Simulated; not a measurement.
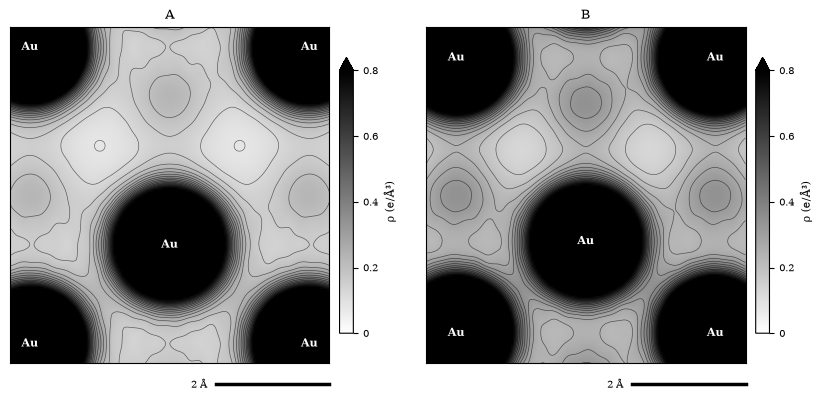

Au. The valence pseudo-density of two cells that differ in size, on the (110) plane of each (indices in the axes of the calculation cell), at one length scale and on one colour scale; one has 15.4 and the other 19.2 Å³ an atom.

Space group P6₃/mmc.

Computed with DFT PBEsol, scalar-relativistic, plane waves, PAW.

The larger cell:

```
Au
1.0
     3.00845    0.00000    0.00000
    -1.50422    2.60539    0.00000
     0.00000    0.00000    4.91034
Au
2
Direct
  0.33333 0.66667 0.75000
  0.66667 0.33333 0.25000
```

The smaller cell: a = 2.794 Å, b = 2.794 Å, c = 4.551 Å, α = 90.00°, β = 90.00°, γ = 120.00°.

**Which is the denser cell? Describe the effect of the change.**

Panel B is the smaller cell, by 20 % in volume. From the larger cell to the smaller, the shortest Au–Au contact goes from 3.01 to 2.79 Å, and the density at its midpoint from 0.23 to 0.34 e/Å³; the pressure goes from −15 to 24 GPa.

Timing: of two timed runs behind this (PBEsol single point; inputs of 2 atoms), the shorter took 4 s of wall time and the longer 4.9 s, on 2 threads of Intel Xeon 6975P-C (Granite Rapids). The hosts were shared, and the program was a development build.
